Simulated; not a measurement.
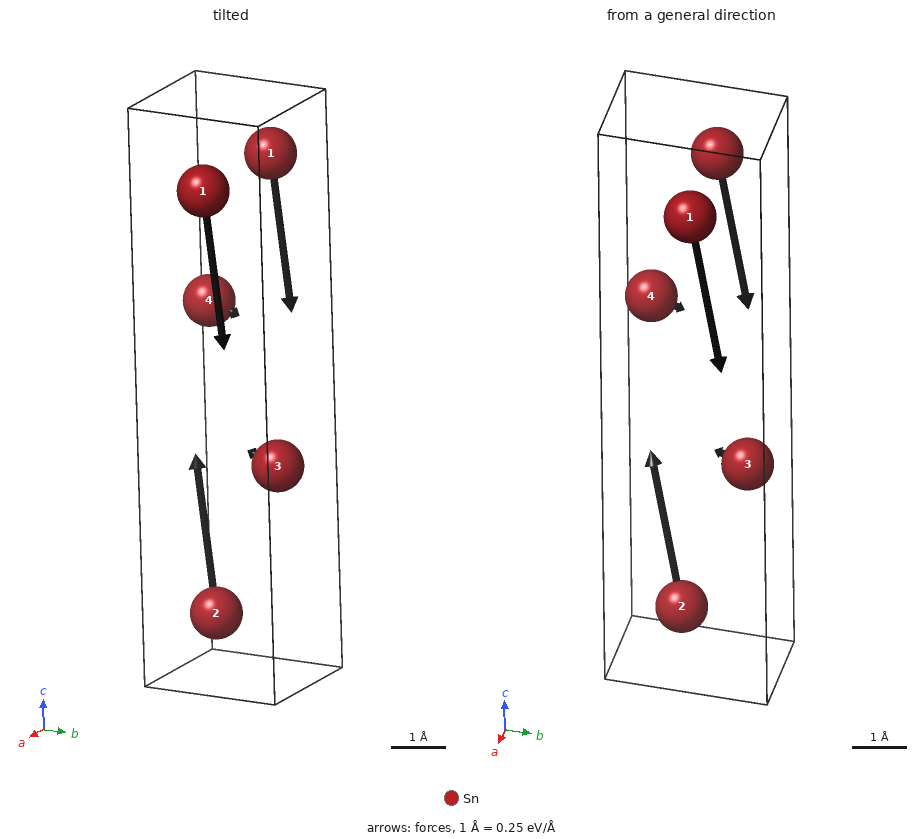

Figure: spheres-only view slightly off an axis and from a general direction. The cell (the run's own, in a reduced setting) is drawn as a box. The arrows are the computed forces on the atoms.

System: Sn. Run with DFT PBEsol, scalar-relativistic, plane waves, PAW and these settings: a plane-wave cutoff of 420 eV, k-points about 0.14 Å⁻¹ apart, Gaussian smearing of 0.15 eV, no spin polarisation.

Is the structure at a minimum of the energy?

No. The atoms still feel forces of up to about 0.63 eV/Å, far above a usual threshold of 0.01 to 0.03 eV/Å.

Where is the maximum force, and how large is it?

Sn1 and Sn2, about 0.63 eV/Å.

Provenance: a structure as deposited in the Crystallography Open Database. The cell was then strained or its atoms displaced on purpose. The program was used for an electronic-structure calculation on it.

The PBEsol single point behind this (4 atoms in its input) needed 74 s of wall time on 2 threads of Intel Xeon Platinum 8375C (Ice Lake), with a peak memory of 1.6 GiB. The host was shared, and the program was a development build.
